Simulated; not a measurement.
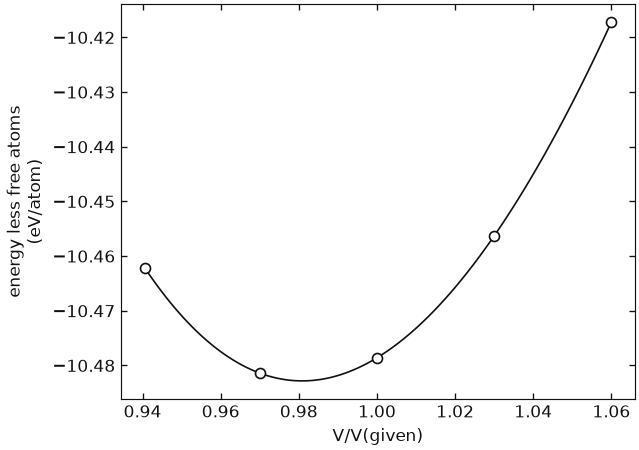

The figure shows the energy less free atoms against V/V(given) for Ta, space group Im-3m (No. 229).

Cell as given: a = 2.860 Å, b = 2.860 Å, c = 2.860 Å, α = 109.47°, β = 109.47°, γ = 109.47°; 1 atom.

How it was computed, with an electronic-structure code: periodic Kohn-Sham DFT of a crystal at fixed atoms, scaled to the stated factor times the given cell, energy less spherical unpolarised free atoms. Level: PBEsol.

method all-electron LAPW; relativity scalar; k mesh 17×17×17; occupations Fermi–Dirac; smearing width 0.08 eV; basis error target 0.5 (meV/atom); nucleus Gaussian.

V(given) is 18.01 Å³/atom.

Q: What equilibrium volume and bulk modulus follow from the curve?

A: A third-order Birch–Murnaghan fit gives V0 = 17.67 Å³/atom, B0 = 208 GPa and B′ = 3.9.

Caveats: no spin-orbit coupling on heavy atoms.

Cost: 5 timed runs behind this took 17 to 21 s of wall time each (median 19 s), on one thread of Intel Xeon Platinum 8488C (Sapphire Rapids). The hosts were shared, and the program was a development build.
